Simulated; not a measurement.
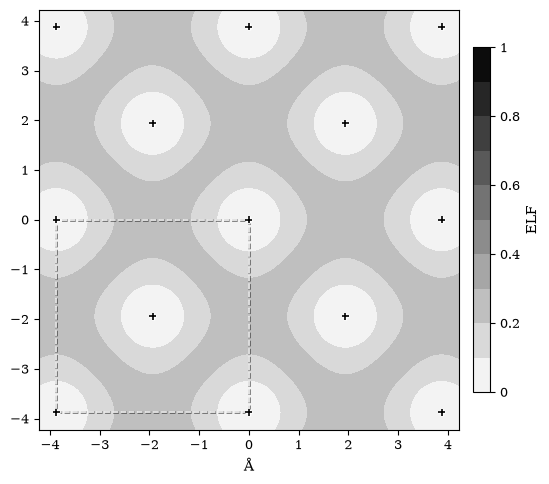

The ELF on a plane through atoms (crosses mark nuclei in the plane).

Level of theory: Kohn-Sham DFT of a periodic cell, PBE0, built-in PAW.

Candidates:
A. Zn, a = 3.88 Å, b = 3.88 Å, c = 3.88 Å, α = 90.00°, β = 90.00°, γ = 90.00°. Space group Fm-3m; a cell that goes back to a database of computed crystals (as listed there, or changed since), not necessarily the ambient phase; computed pressure about 3 GPa in this cell.
B. Ge, a = 4.89 Å, b = 5.19 Å, c = 2.82 Å, α = 90.00°, β = 90.00°, γ = 90.00°. Space group Imma; a cell that goes back to a database of computed crystals (as listed there, or changed since), not necessarily the ambient phase; computed pressure about 4 GPa in this cell.
C. HfPbO3, a = 4.16 Å, b = 4.16 Å, c = 4.16 Å, α = 90.00°, β = 90.00°, γ = 90.00°. Space group Pm-3m; a cell that goes back to a database of computed crystals (as listed there, or changed since), not necessarily the ambient phase; computed pressure about −3 GPa in this cell.

Q: Which candidate gave the map?

A: Candidate A: Zn on the (001) plane of the conventional cell, which holds Zn. Zn–Zn (2.74 Å): the ELF is about 0.30 at the midpoint: no localised pair shows between them.

Wall times: PBE0 single point (2 runs), 17 to 21 s each on 2 threads, plus one NVIDIA H100 GPU for one of the runs; PBE0 band structure (5 atoms), 54 s on one NVIDIA H100 GPU, with 2 threads. They ran on 2 threads of AMD EPYC 7R13 (Zen 3) or AMD EPYC 9R45 (Zen 5), plus one NVIDIA H100 GPU for 2 of the runs. Each time covers all that its run computed. The hosts were shared, and the program was a development build.
